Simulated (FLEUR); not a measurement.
# Energy of HfS2 along an even scaling of the cell

System: HfS2 (P-3m1, 3 atoms in the cell).
Method: Kohn-Sham DFT of a periodic cell, BH, all-electron, no spin polarisation (FLEUR MaX-R8.1 (later development tree)).

The 5 runs differ only in the geometry, by an even scaling of the cell at fixed fractional positions. The structure derives from a Materials Project entry.

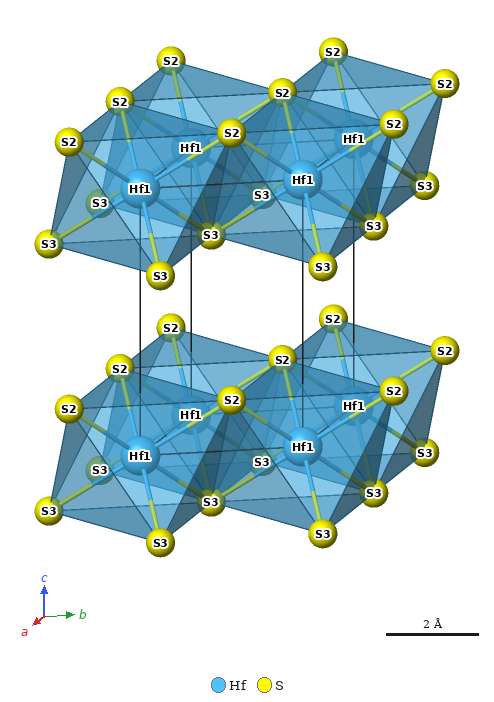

Figure 1. The structure of run 3 (polyhedral view of the cell of the calculation, seen slightly off an axis; polyhedra are completed across the faces of the cell; atoms are numbered from 1 in the order of the input).

## Input of run 3
```
<?xml version="1.0" encoding="UTF-8" standalone="no"?>
<fleurInput fleurInputVersion="0.39">
   <comment>
      HfS2                                                                                                
   </comment>
   <calculationSetup>
      <cutoffs Kmax="5.44" Gmax="16.9" GmaxXC="16.9" numbands="0"/>
      <scfLoop itmax="60" minDistance="0.00001" maxIterBroyd="15" imix="Anderson" alpha="0.05" precondParam="0.0" spinf="2.0" sdNocoIR="T"/>
      <coreElectrons ctail="T" frcor="F" kcrel="0" coretail_lmax="0"/>
      <xcFunctional name="bh" relativisticCorrections="F"/>
      <magnetism jspins="1"/>
      <soc l_soc="F" theta="0.0" phi="0.0" spav="F"/>
      <expertModes spex="0" secvar="F"/>
      <geometryOptimization l_f="F" forcealpha="1.0" forcemix="BFGS" epsdisp="0.00001" epsforce="0.00001"/>
      <ldaU l_linMix="F" mixParam="0.05" spinf="1.0"/>
   </calculationSetup>
   <cell>
      <bzIntegration valenceElectrons="38.0" mode="hist" fermiSmearingEnergy="0.00183747">
         <kPointListSelection listName="default-1"/>
         <!-- k-points included here -->
         <xi:include xmlns:xi="http://www.w3.org/2001/XInclude" href="kpts.xml"> </xi:include>
      </bzIntegration>
      <!-- symmetry operations included here -->
      <xi:include xmlns:xi="http://www.w3.org/2001/XInclude" href="sym.xml"> </xi:include>
      <bulkLattice scale="1.0000000000">
         <bravaisMatrix>
            <row-1>    6.8779684857168366     0.0000000000000000     0.0000000000000000</row-1>
            <row-2>   -3.4389842428584183     5.9564954350137267     0.0000000000000000</row-2>
            <row-3>    0.0000000000000000     0.0000000000000000    11.4433545987063034</row-3>
         </bravaisMatrix>
      </bulkLattice>
   </cell>
   <atomSpecies>
      <species name="Hafnium (Hf)" element="Hf" atomicNumber="72">
         <mtSphere radius="2.52" gridPoints="857" logIncrement="0.016"/>
         <atomicCutoffs lmax="10" lnonsphr="8"/>
         <electronConfig flipSpins="F">
            <coreConfig>(1s1/2) (2s1/2) (2p1/2) (2p3/2) (3s1/2) (3p1/2) (3p3/2) (4s1/2) (3d3/2) (3d5/2) (4p1/2) (4p3/2) (4d3/2) (4d5/2)</coreConfig>
            <valenceConfig>(5s1/2) (5p1/2) (5p3/2) (6s1/2) (4f5/2) (4f7/2) (5d3/2) (5d5/2)</valenceConfig>
            <stateOccupation state="(5d3/2)" spinUp="0.400000" spinDown="0.400000"/>
            <stateOccupation state="(5d5/2)" spinUp="0.600000" spinDown="0.600000"/>
         </electronConfig>
         <energyParameters s="6" p="6" d="5" f="4"/>
         <lo type="SCLO" l="0" n="5" eDeriv="0"/>
         <lo type="SCLO" l="1" n="5" eDeriv="0"/>
         <lo type="SCLO" l="2" n="5" eDeriv="2"/>
         <lo type="SCLO" l="3" n="4" eDeriv="2"/>
      </species>
      <species name="Sulfur (S)" element="S" atomicNumber="16">
         <mtSphere radius="1.8" gridPoints="613" logIncrement="0.019"/>
         <atomicCutoffs lmax="8" lnonsphr="6"/>
         <electronConfig flipSpins="F">
            <coreConfig>(1s1/2) (2s1/2) (2p1/2) (2p3/2)</coreConfig>
            <valenceConfig>(3s1/2) (3p1/2) (3p3/2)</valenceConfig>
            <stateOccupation state="(3p1/2)" spinUp="0.666667" spinDown="0.666667"/>
            <stateOccupation state="(3p3/2)" spinUp="1.333333" spinDown="1.333333"/>
         </electronConfig>
         <energyParameters s="3" p="3" d="3" f="4"/>
         <lo type="SCLO" l="0" n="3" eDeriv="2"/>
         <lo type="SCLO" l="1" n="3" eDeriv="2"/>
         <lo type="SCLO" l="2" n="3" eDeriv="2"/>
         <lo type="SCLO" l="3" n="4" eDeriv="2"/>
      </species>
   </atomSpecies>
   <atomGroups>
      <atomGroup species="Hafnium (Hf)">
         <relPos label="                   1">.0000000000 .0000000000 .0000000000</relPos>
         <force calculate="T" relaxXYZ="TTT"/>
      </atomGroup>
      <atomGroup species="Sulfur (S)">
         <relPos label="                   2">1.000/3.000 -1.000/3.000 .2360479500</relPos>
         <relPos label="                   3">-1.000/3.000 1.000/3.000 -.2360479500</relPos>
         <force calculate="T" relaxXYZ="TTT"/>
      </atomGroup>
   </atomGroups>
   <output dos="F" band="F" slice="F">
      <checks vchk="F" cdinf="F"/>
      <bandDOS minEnergy="-.5*Htr" maxEnergy="0.5*Htr" sigma="0.015" storeEVData="T"/>
      <vacuumDOS vacdos="F" integ="F" star="F" nstars="0" locx1="0.0" locy1="0.0" locx2="0.0" locy2="0.0" nstm="0" tworkf="0.0"/>
      <unfoldingBand unfoldBand="F" supercellX="1" supercellY="1" supercellZ="1"/>
      <plotting iplot="0" polar="F">
         <plot TwoD="T" vec1="  1.0  0.0  0.0" vec2="  0.0  1.0  0.0" vec3="  0.0  0.0  1.0" zero="  0.0  0.0  0.0" file="plot"/>
      </plotting>
      <chargeDensitySlicing numkpt="0" minEigenval="0.0" maxEigenval="0.0" nnne="0" pallst="F"/>
      <specialOutput eonly="F"/>
      <moessbauerParams electricFieldGradient="T" isomerShift="T" coreHyperfine="T" valenceHyperfine="T"/>
      <magneticCircularDichroism mcd="F" energyLo="-10.0" energyUp="0.0"/>
   </output>
  <!-- We include the file relax.xml here to enable relaxations (see documentation) -->
  <xi:include xmlns:xi="http://www.w3.org/2001/XInclude" href="relax.xml"> <xi:fallback/> </xi:include>
</fleurInput>
```

Command:
```bash
inpgen -f crystal.txt -profile fastHighL; fleur_MPI
```

Run 4 has the same physical settings and fractional positions; its lattice vectors (Å) are:
```
   3.687560    0.000000    0.000000
  -1.843780    3.193521    0.000000
   0.000000    0.000000    6.135250
```

## Results, with one run withheld

| run | volume per atom (Å³) | free energy per atom, from the lowest run given (meV) | gap on the mesh (eV) |
| --- | --- | --- | --- |
| 1 | 21.768 | 1.55 | 0.97 |
| 2 | 22.231 | 0.00 | 1.00 |
| 3 | 23.157 | 14.74 | 1.05 |
| 4 | 24.084 | ? | ? |
| 5 | 24.547 | 73.13 | 1.10 |

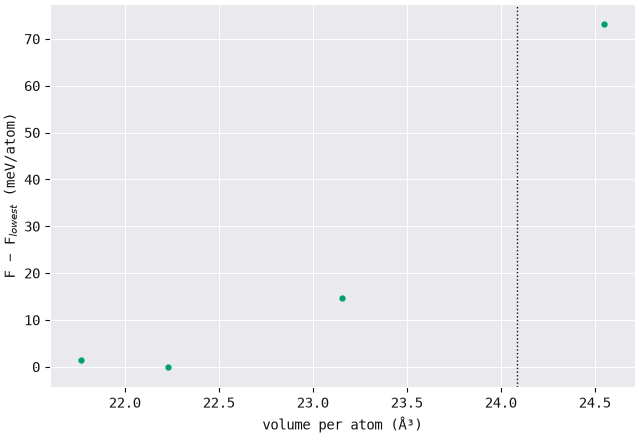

Figure 2. Free energy per atom of the runs given; the dotted line marks run 4.

What should run 4 give?

A quadratic polynomial in V^(−2/3) (the Birch–Murnaghan form), fitted to the 4 runs given, misses them by at most 0.01 meV per atom. With x = V^(−2/3) − 0.12406 Å⁻², it reads F = 8.1502 − 5790.2 x + 1.0029e+06 x² (meV per atom). At run 4 it gives 49.48 meV per atom, and the run itself gives 49.48. The fit has its minimum at 22.109 Å³ per atom, where V d²F/dV² gives 104 GPa. Cell shape and fractional positions are held, so this is the stiffness under even scaling; the relaxed bulk modulus wasn't computed and can be far lower in a crystal of layers, chains or molecules like this one. The gap on the mesh goes, without turning, from 0.97 eV in run 1 to 1.10 eV in run 5; run 4 has 1.08 eV. These are gaps of this functional on this mesh, which can miss the band edges; they aren't the measured gap.

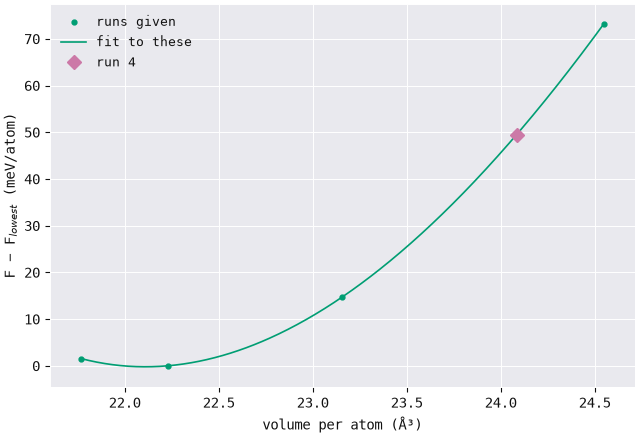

Figure 3. The fit and the withheld run.

## Output (run 4)
```
Welcome to FLEUR        (www.flapw.de)
      MaX-Release 8.1          (www.max-centre.eu)

 ========== k-point set info ==========
 Selected k-point list: default-1
 k-point list type: mesh
 8 x 8 x 5
 Number of k points: 40

 ------------Calculation Setup---------------------------
 Number of MPI-tasks      :            1
 Number of PE/node        :            1
 Number of OMP-threads    :            1
 Most efficient MPI parallelization for:
           1           2           4           5           8          10          20          40
 Additional eigenvalue parallelization possible
 Number of basis functions:         1428
 Approximate size of matrices (H+S) per k-point:         0.030 GB
 --------------------------------------------------------

 Iteration:     1   Distance:      10.44259701 me/bohr^3

 Iteration:     2   Distance:       9.29375792 me/bohr^3

 Iteration:     3   Distance:       5.06755897 me/bohr^3

 Iteration:     4   Distance:       3.45721565 me/bohr^3

 Iteration:     5   Distance:       2.06004680 me/bohr^3

 Iteration:     6   Distance:       0.52102899 me/bohr^3

 Iteration:     7   Distance:       0.47344782 me/bohr^3

 Iteration:     8   Distance:       0.23349681 me/bohr^3

 Iteration:     9   Distance:       0.03970814 me/bohr^3

 Iteration:    10   Distance:       0.02303924 me/bohr^3

 Iteration:    11   Distance:       0.00392008 me/bohr^3

 Iteration:    12   Distance:       0.00319667 me/bohr^3

 Iteration:    13   Distance:       0.00025942 me/bohr^3

 Iteration:    14   Distance:       0.00015373 me/bohr^3

 Iteration:    15   Distance:       0.00003219 me/bohr^3

 Iteration:    16   Distance:       0.00003013 me/bohr^3

 Iteration:    17   Distance:       0.00001319 me/bohr^3

 Iteration:    18   Distance:       0.00000349 me/bohr^3

 ********************************************************************
 Run finished successfully
 Stop message:
   all done
 ********************************************************************
```

Notes: Spin–orbit coupling is left out, which matters for Hf.

Run times: 5 timed runs behind this (BH equation of state; inputs of 3 atoms) took 10 to 12 min of wall time each (median 11 min), on one thread of Arm Neoverse V1. The hosts were shared with other jobs, which can slow a run.
